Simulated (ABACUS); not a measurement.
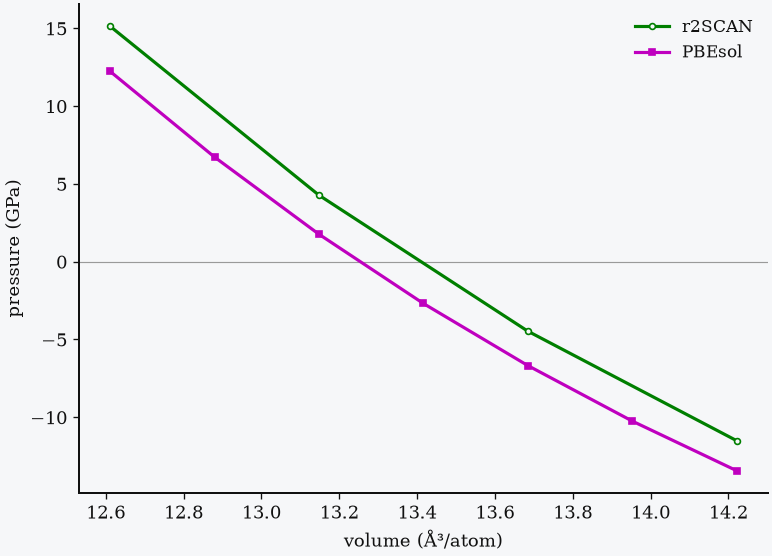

The figure shows the pressure against volume, with one curve for each functional, for Si₂Mo (space group I4/mmm).

Calculation (ABACUS 3.10.1): DFT in plane waves or numerical atomic orbitals with pseudopotentials, no spin polarisation; energies at scaled volumes of the given cell, shape and fractions fixed, counted from the fit's minimum, third-order Birch-Murnaghan fit. All runs: no spin polarisation.

occupations Fermi–Dirac; smearing width 0.05 eV.

Settings that differ: r2SCAN: density cutoff 5120 eV, wave cutoff 1280 eV, k mesh 8×8×8, potentials SG15-ONCV-1.2-PBE; PBEsol: density cutoff 4410 eV, wave cutoff 1100 eV, k mesh 12×12×12, potentials PseudoDojo-NC-SR-0.4.1-PBEsol-standard.

The numbers behind the figure:

r2SCAN:
```
volume (Å³/atom)  pressure (GPa)
           12.61           15.13
           13.15            4.27
           13.68           -4.47
           14.22          -11.51
```

PBEsol:
```
volume (Å³/atom)  pressure (GPa)
           12.61           12.23
           12.88            6.72
           13.15            1.76
           13.42           -2.69
           13.68           -6.68
           13.95          -10.25
           14.22          -13.44
```

Caveats: the atomic fractions, and in a volume scan the shape, are frozen while scaling, which makes layered, chain and framework solids too stiff.

Wall-clock times with 3 atoms in the input, where recorded: PBEsol equation of state (8 runs), 60 s to 8.1 min each; r2SCAN equation of state (4 runs), 1.7 to 1.8 min each. They ran on 4 MPI ranks of AMD EPYC 7R43 (Zen 3). Launch command of the longest: `OMP_NUM_THREADS=1 mpirun -np 4 abacus > log`. Each time covers all that its run computed. The hosts were shared with other jobs, which can slow a run.
